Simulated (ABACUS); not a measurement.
## Y2C: 7 runs along one coordinate

System: Y2C (R-3m, 3 atoms in the cell).
Method: Kohn-Sham DFT of a periodic cell, PBE, PseudoDojo NC SR 0.4.1 PBE standard, no spin polarisation (ABACUS 3.10.1).

The 7 runs differ only in the geometry, by an even scaling of the cell at fixed fractional positions. The structure derives from an entry of the Crystallography Open Database.

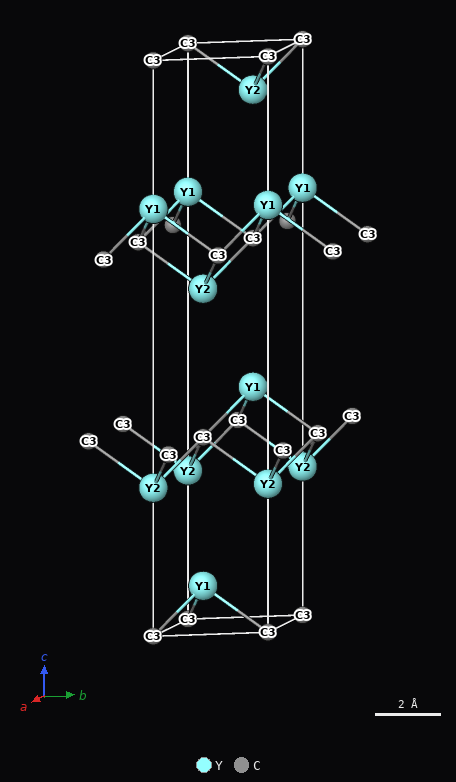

Figure 1. The structure of run 4 (ball-and-stick view of the cell 3 times as large as that of the calculation, set on its symmetry axes, seen slightly off an axis; bonded neighbours outside the cell are drawn too; atoms are numbered from 1 in the order of the input).

**Input file of run 4**
```
INPUT_PARAMETERS
suffix              Y2C
calculation         scf
basis_type          pw
pseudo_dir          ./
symmetry            1
dft_functional      pbe
ecutwfc             82
pseudo_rcut         10
nspin               1
nbands              17
ks_solver           dav
smearing_method     fd
smearing_sigma      0.00367493
scf_thr             1e-08
scf_nmax            100
mixing_type         broyden
mixing_beta         0.7
cal_force           1
cal_stress          1
kpar                4
```

**File STRU of run 4**
```
ATOMIC_SPECIES
Y 88.9058 Y.upf
C 12.0110 C.upf

LATTICE_CONSTANT
1.8897261246

LATTICE_VECTORS
1.8124150000 1.0463982881 5.9880000000
-1.8124150000 1.0463982881 5.9880000000
0.0000000000 -2.0927965763 5.9880000000

ATOMIC_POSITIONS
Direct

Y
0.0
2
0.7420700000 0.7420700000 0.7420700000 1 1 1
0.2579300000 0.2579300000 0.2579300000 1 1 1

C
0.0
1
0.0000000000 0.0000000000 0.0000000000 1 1 1
```

**File KPT of run 4**
```
K_POINTS
0
Gamma
9 9 9 0 0 0
```

Command:
```bash
OMP_NUM_THREADS=1 mpirun -np 4 abacus > log
```

Run 2 differs from it as follows:
```diff
-1.8124150000 1.0463982881 5.9880000000
--1.8124150000 1.0463982881 5.9880000000
-0.0000000000 -2.0927965763 5.9880000000
+1.7879199027 1.0322560371 5.9070711604
+-1.7879199027 1.0322560371 5.9070711604
+0.0000000000 -2.0645120742 5.9070711604
```

**Results, with one run withheld**

| run | volume per atom (Å³) | free energy per atom, from the lowest run given (meV) | pressure (GPa) |
| --- | --- | --- | --- |
| 1 | 21.350 | 21.67 | 5.43 |
| 2 | 21.804 | ? | ? |
| 3 | 22.258 | 2.04 | 1.55 |
| 4 | 22.713 | 0.00 | −0.14 |
| 5 | 23.167 | 2.57 | −1.70 |
| 6 | 23.621 | 9.38 | −3.13 |
| 7 | 24.075 | 20.05 | −4.43 |

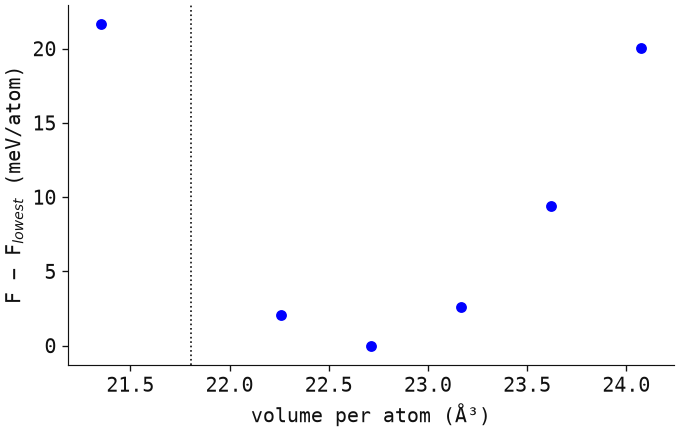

Figure 2. Free energy per atom of the runs given; the dotted line marks run 2.

What should run 2 give?

A cubic polynomial in V^(−2/3) (the Birch–Murnaghan form), fitted to the 6 runs given, misses them by under 0.01 meV per atom. With x = V^(−2/3) − 0.12424 Å⁻², it reads F = 0.2556 − 950.9 x + 8.3904e+05 x² − 2.1889e+06 x³ (meV per atom). At run 2 it gives 9.11 meV per atom, and the run itself gives 9.11. The slope of the fit gives a pressure −dF/dV of 3.44 GPa there, and the run prints 3.41 GPa. The fit has its minimum at 22.680 Å³ per atom, where V d²F/dV² gives 81.7 GPa. Cell shape and fractional positions are held, so this is the stiffness under even scaling; the relaxed bulk modulus wasn't computed.

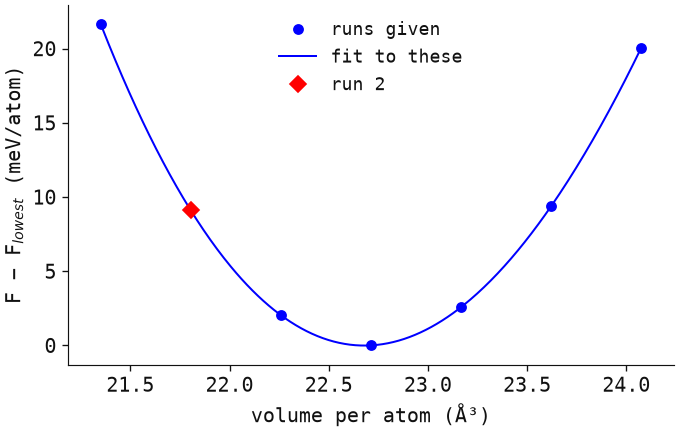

Figure 3. The fit and the withheld run.

**Some lines of the output (run 2)**
```
[...]
 E_Fermi        0.7665792232         10.4298454037
 E_Fermi        0.7525802882         10.2393801219
 E_Fermi        0.7584921235         10.3198147680
 E_Fermi        0.7614086341         10.3594959305
 E_Fermi        0.7613798797         10.3591047061
 E_Fermi        0.7617977625         10.3647902933
 E_Fermi        0.7617271662         10.3638297819
 E_Fermi        0.7619855613         10.3673454269
 E_KS(sigma->0) -175.3052534572      -2385.1503363524
 E_Fermi        0.7619579044         10.3669691367
 final etot is -2385.1643645 eV
 EFERMI = 10.366969137 eV
 TOTAL-PRESSURE: 34.105321 KBAR
 !FINAL_ETOT_IS -2385.1643644806931661 eV
```

Run times: 7 timed runs behind this (PBE equation of state; inputs of 3 atoms) took 92 s to 2.4 min of wall time each (median 1.8 min), on 4 MPI ranks of Intel Xeon 6975P-C (Granite Rapids). The hosts were shared with other jobs.
